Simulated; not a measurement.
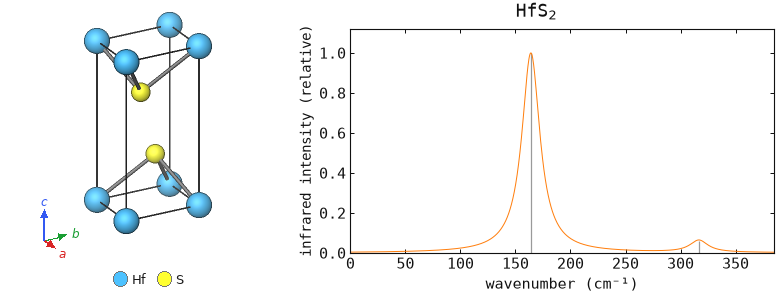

Computed with an electronic-structure code: infrared-active and silent optical phonons at the zone centre of an insulator with atoms at rest in the given cell, intensity summed over the level, zero macroscopic field, imaginary frequencies are negative; PAW. Level: PBE with D3(BJ), no spin polarisation.

wave cutoff 420 eV; k mesh 12×12×8; occupations fixed; pressure 4 GPa.

Structure:
```xyz
3
Lattice="3.5444 0.0000 0.0000 -1.7722 3.0695 0.0000 0.0000 0.0000 5.4858" Properties=species:S:1:pos:R:3 pbc="T T T"
Hf    0.0000    0.0000    0.0000
S     1.7722    1.0232    4.0187
S     0.0000    2.0464    1.4671
```

Infrared spectrum of the zone-centre phonons for HfS₂, space group P-3m1 (No. 164). Lines are broadened by Lorentzians of 20 cm⁻¹ full width; the spectrum is scaled to its strongest line. These are zero-field (TO) frequencies; inactive modes don't show. The conventional cell is drawn beside the plot.

The strongest infrared line is at 164.0 cm⁻¹, followed by 316.7 (6 % of it).

Caveats: a crossing between the sampled k points may be missed.

The PBE+D3(BJ) phonon run behind this took 2.6 min (wall time) on one thread of AMD EPYC 9R45 (Zen 5), with a peak memory of 1.8 GiB. Launch command: `dft run input.yaml --threads 1 --pin off --max-ram 3072MiB --backend cpu --events-out ev --progress --plain --runs-dir out`. The host was shared, and the program was a development build.
